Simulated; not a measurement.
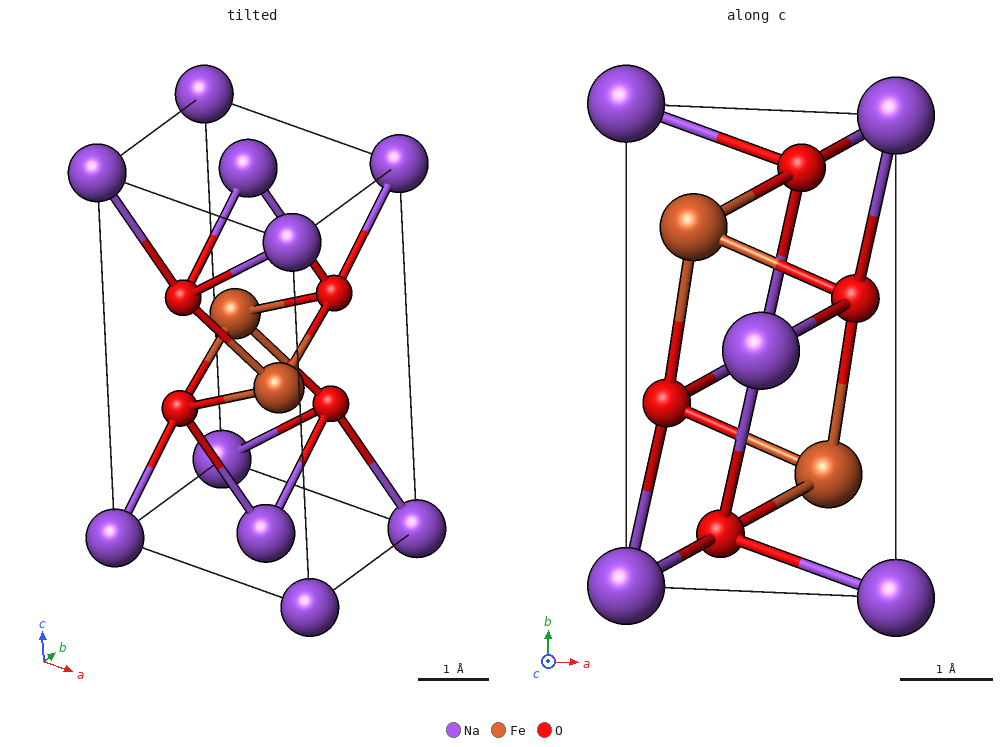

The figure gives a ball-and-stick picture of the atoms, viewed slightly off an axis and along the c axis. One unit cell is framed, with atoms on its boundary repeated. Cell: a = 3.05 Å, b = 5.31 Å, c = 5.66 Å, α = 98.95°, β = 105.64°, γ = 90.00°.

The initial geometry was a structure as deposited in the Crystallography Open Database, scaled to 97.5 % of the listed volume. This is the structure after a relaxation with DFT, PAW plane waves, PBE+U.

### What can be read from this drawing?

The stoichiometry is NaFeO2. Strictly the space group is C2/m (No. 12, within 0.01 Å). It is a distorted form of a rhombohedral (trigonal R) structure, space group R-3m (No. 166) within 0.25 Å: α-NaFeO₂ type. The cell has 8 atoms, namely 2 Na, 2 Fe, 4 O. Na bonds to six O in a distorted octahedral arrangement at about 2.4 Å. Each Fe atom is coordinated by six O in a distorted octahedral arrangement at about 2.1 Å. Around each O lie three Na and three Fe in a distorted octahedral arrangement (about 2.4 Å to Na, 2.1 Å to Fe). With all bonds counted the structure is a three-dimensional framework. Leaving out the bonds to Na, what remains is FeO2 layers parallel to (001).

Setup: DFT, PAW plane waves, PBE+U; plane waves to 420 eV, k-points about 0.35 Å⁻¹ apart, Fermi-Dirac smearing of 0.014 eV, U_eff = 4.79 eV on Fe d, U_eff = 5.06 eV on O p, collinear spins.

### Which atoms carry magnetic moments in this run, and how do they order?

The state reached is antiferromagnetic. Sizes: Fe 4.1 μB; net moment 0.0 μB in the run's cell of 8 atoms.

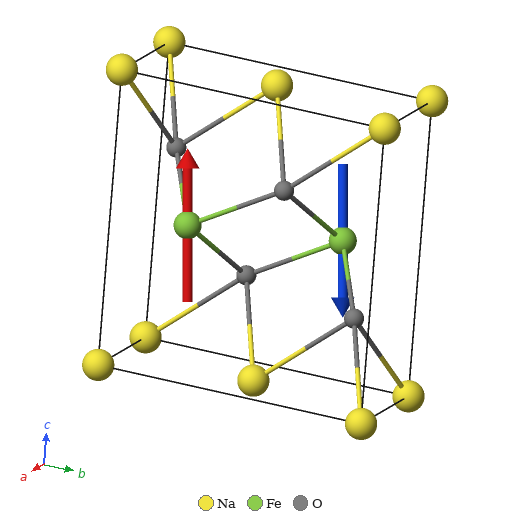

Site moments above 0.25 μB as arrows, small induced ones on non-metal atoms left out (red along the largest or up, blue against, purple across). The run's cell of 8 atoms is drawn in a reduced setting, so axes and origin can differ from the first picture.

### Metal or not?

A semiconductor at this level, with a gap of 2.80 eV on the k-mesh.

### What are the atomic charges by Bader's partition?

Na +0.86 e; Fe +1.97 e; O -1.42 e.

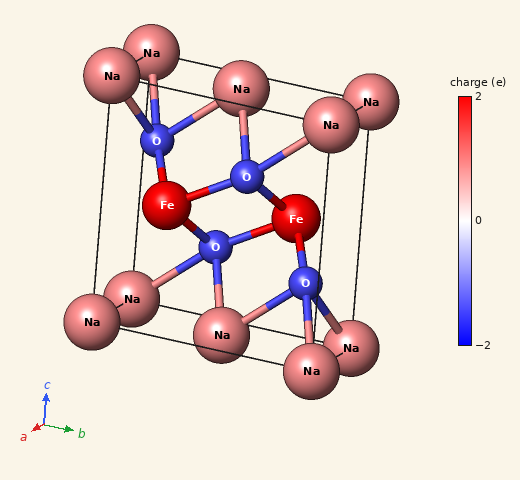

The atoms coloured by those charges. The run's cell of 8 atoms is drawn in a reduced setting, so axes and origin can differ from the first picture.

### Do the forces and the stress vanish for this geometry?

Yes. All forces vanish to within 0.01 eV/Å. The pressure is 0.0 GPa, close to zero.

Run time: the run behind this (8 atoms in its input) took 8.1 min on 2 threads of Arm Neoverse V2, with a peak memory of 1 GiB. Launch command: `dft run input.yaml --threads 2 --pin off --max-ram 4096MiB --backend cpu --events-out ev --progress --plain --runs-dir out`. The host was shared, and the program was a development build.
